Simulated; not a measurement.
## A series of single points on BiTeBr

System: BiTeBr (P3m1, 3 atoms in the cell).
Method: Kohn-Sham DFT of a periodic cell, PBE, built-in PAW, no spin polarisation.

The 5 runs differ only in the geometry, by an even scaling of the cell at fixed fractional positions. The structure derives from a Materials Project entry.

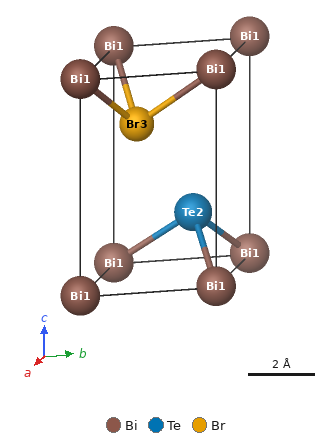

Figure 1. The structure of run 3 (ball-and-stick view of the cell of the calculation, seen slightly off an axis; atoms are numbered from 1 in the order of the input).

**Input of run 3**
```yaml
crystal:
  lattice:
    - [4.3096251506, 0.0, 0.0]
    - [-2.1548125753, 3.7322448612, 0.0]
    - [0.0, 0.0, 6.80777322]
  atoms:
    - { symbol: Bi, position: [0.0, 0.0, 0.00614795] }
    - { symbol: Te, position: [0.3333333333, 0.6666666667, 0.26093199] }
    - { symbol: Br, position: [0.6666666667, 0.3333333333, 0.73292006] }
hamiltonian:
  xc: pbe
  pseudopotentials: { kind: paw }
kpoints:
  mp_grid: { grid: [7, 7, 4] }
scf:
  occupations: { method: fermi_dirac, width: 0.05 }
output:
  forces: true
  stress: true
  eigenvalues: true
```

Command:
```bash
dft run input.yaml --threads 2 --pin off --max-ram 5120MiB --backend cpu --events-out ev --progress --plain --runs-dir out
```

Lattice vectors (Å) and fractional positions of run 3:
```
   4.309625    0.000000    0.000000
  -2.154813    3.732245    0.000000
   0.000000    0.000000    6.807773
Bi  0.000000  0.000000  0.006148
Te  0.333333  0.666667  0.260932
Br  0.666667  0.333333  0.732920
```

Run 2 differs from it as follows:
```diff
-    - [4.3096251506, 0.0, 0.0]
-    - [-2.1548125753, 3.7322448612, 0.0]
-    - [0.0, 0.0, 6.80777322]
+    - [4.2513798329, 0.0, 0.0]
+    - [-2.1256899164, 3.6818029364, 0.0]
+    - [0.0, 0.0, 6.7157650058]
```

**Results, with one run withheld**

| run | volume per atom (Å³) | free energy per atom, from the lowest run given (meV) | pressure (GPa) | gap on the mesh (eV) |
| --- | --- | --- | --- | --- |
| 1 | 34.310 | 33.59 | 3.92 | 1.29 |
| 2 | 35.040 | ? | ? | ? |
| 3 | 36.500 | 1.46 | 0.94 | 1.29 |
| 4 | 37.960 | 0.00 | −0.57 | 1.28 |
| 5 | 38.690 | 4.07 | −1.21 | 1.27 |

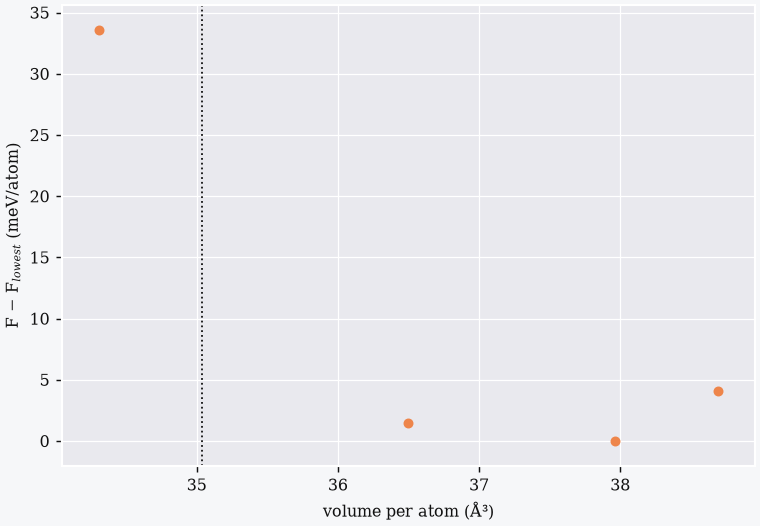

Figure 2. Free energy per atom of the runs given; the dotted line marks run 2.

Fit the runs given and predict run 2.

A quadratic polynomial in V^(−2/3) (the Birch–Murnaghan form), fitted to the 4 runs given, misses them by at most 0.04 meV per atom. With x = V^(−2/3) − 0.09039 Å⁻², it reads F = 0.020749 + 2357.9 x + 1.2543e+06 x² (meV per atom). At run 2 it gives 18.36 meV per atom, and the run itself gives 18.29. The slope of the fit gives a pressure −dF/dV of 2.81 GPa there, and the run prints 2.82 GPa. The fit has its minimum at 37.379 Å³ per atom, where V d²F/dV² gives 38.2 GPa. Cell shape and fractional positions are held, so this is the stiffness under even scaling; the relaxed bulk modulus wasn't computed and can be far lower in a crystal of layers, chains or molecules like this one.

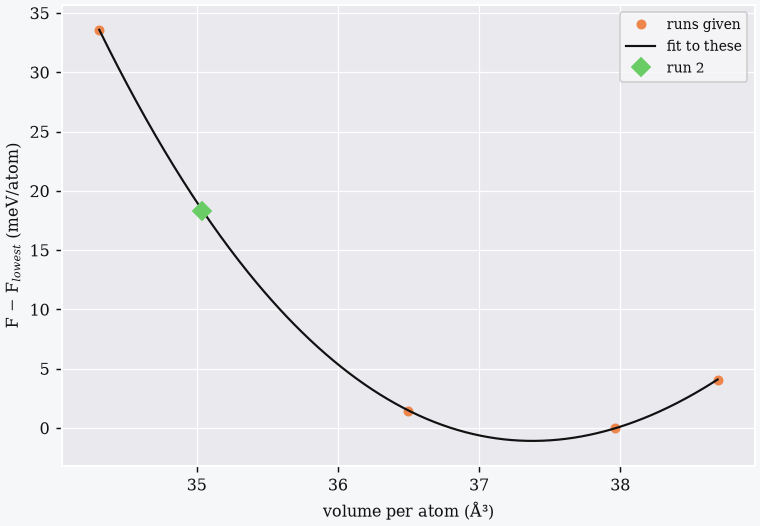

Figure 3. The fit and the withheld run.

**Output, shortened to warnings, some set-up lines, iterations and results (run 2)**
```
Basis set: ecut = 420 eV, 2045 PW (Γ), exchange–correlation on 60×60×90 points (8 copies of the dense FFT grid, shifted against one another)
Symmetry: 6 space group operations
k-points: 28 of 196 (time reversal used)
Initial density: superposition of atomic densities (neutral atoms: chi_scale 0, normalization atom), corrected by the library's trained network
[...]
SCF iter   1: F=—  HF=-22161.150860 eV  |F-HF|=—  |Δ(HF+E_count)|=         —  Δρ=1.48e-3  dr2=3.88e-3  ethr=1.77e-3  ⟨swp⟩=7.1  Hψ=3284  notcnv=0
SCF iter   2: F=—  HF=-22161.148874 eV  |F-HF|=—  |Δ(HF+E_count)|=   1.99e-3  Δρ=6.49e-4  dr2=3.27e-4  ethr=1.02e-5  ⟨swp⟩=2.8  Hψ=1556  notcnv=0
SCF iter   3: F=—  HF=-22161.149099 eV  |F-HF|=—  |Δ(HF+E_count)|=   2.25e-4  Δρ=2.83e-4  dr2=6.26e-5  ethr=8.61e-7  ⟨swp⟩=2.0  Hψ=848  notcnv=0
SCF iter   4: F=—  HF=-22161.149187 eV  |F-HF|=—  |Δ(HF+E_count)|=   8.79e-5  Δρ=5.95e-5  dr2=4.35e-6  ethr=1.65e-7  ⟨swp⟩=2.0  Hψ=872  notcnv=0
SCF iter   5: F=—  HF=-22161.149193 eV  |F-HF|=—  |Δ(HF+E_count)|=   6.60e-6  Δρ=1.68e-5  dr2=5.31e-7  ethr=1.14e-8  ⟨swp⟩=2.0  Hψ=892  notcnv=0
SCF iter   6: F=—  HF=-22161.149194 eV  |F-HF|=—  |Δ(HF+E_count)|=   6.70e-7  Δρ=6.43e-6  dr2=1.20e-7  ethr=2.63e-10  ⟨swp⟩=8.1  Hψ=3470  notcnv=0
SCF iter   7: F=-22161.149194 eV  HF=-22161.149194 eV  |F-HF|=7.97e-9  |Δ(HF+E_count)|=   3.09e-8  Δρ=2.04e-6  dr2=5.92e-9  ethr=2.63e-10  ⟨swp⟩=5.0  Hψ=2337  notcnv=0
SCF 1 converged in 7 iterations: F = -22161.149194 eV  dr2 = 5.92e-9
SCF converged after 7 iterations
Free energy (F): -22161.149194 eV
Harris-Foulkes:  -22161.149194 eV  (|F-HF|=7.97e-9)
Internal energy: -22161.149194 eV  (E = F + TS)
E sigma→0 (E₀):  -22161.149194 eV
Entropy (-TS):   -0.000000 eV (-0.000 meV/atom)
Fermi energy:    6.824426 eV
--- Per-component energies (eV) ---
  E_band       = -445.272315
  E_kinetic    = 615.393023
  E_local      = -3737.863121  (includes V_loc(G=0)·N_el)
  E_nonlocal   = 321.807321
  E_hartree    = 1692.469196
  E_xc         = -540.656820
  E_vxc        = -352.436954  (∫ρ·V_xc dr)
  E_paw        = -17571.565183  (= ΣΔE_a)
  E_vpaw       = -677.111591  (= ΣTr[D̂ρ^β])
  E_aug_tail   = -0.000615  (compensation charges beyond the density's cutoff)
  E_ewald      = -2940.732996
  E_smearing   = -0.000000  (= −TS)
  E_closure    = 0.000000  (closes the sum)
  Σ components = -22161.149194   (vs F -22161.149194, Δ=0.00e0)
--- Forces (eV/Å), atoms counted from 1 ---
  atom   1  Bi    -0.00000000     0.00000000    -0.21681596
  atom   2  Te    -0.00000000     0.00000000     0.47995287
  atom   3  Br     0.00000000    -0.00000000    -0.26310779
  max |Σ_I F_I| component: 2.91e-5 eV/Å
--- Stress (GPa, compression-positive) ---
        2.834764       0.000000      -0.000000
        0.000000       2.834764       0.000000
       -0.000000       0.000000       2.783483
  P = ⅓ Tr σ = 2.8177 GPa (28.177 kbar)
```

Notes: Spin–orbit coupling is left out, which matters for Bi.

Run times: 5 timed runs behind this (PBE single point; inputs of 3 atoms) needed 4.3 to 6.1 s of wall time each (median 5.4 s), on 2 threads of Intel Xeon at 2.7 GHz. The hosts were shared, and the program was a development build.
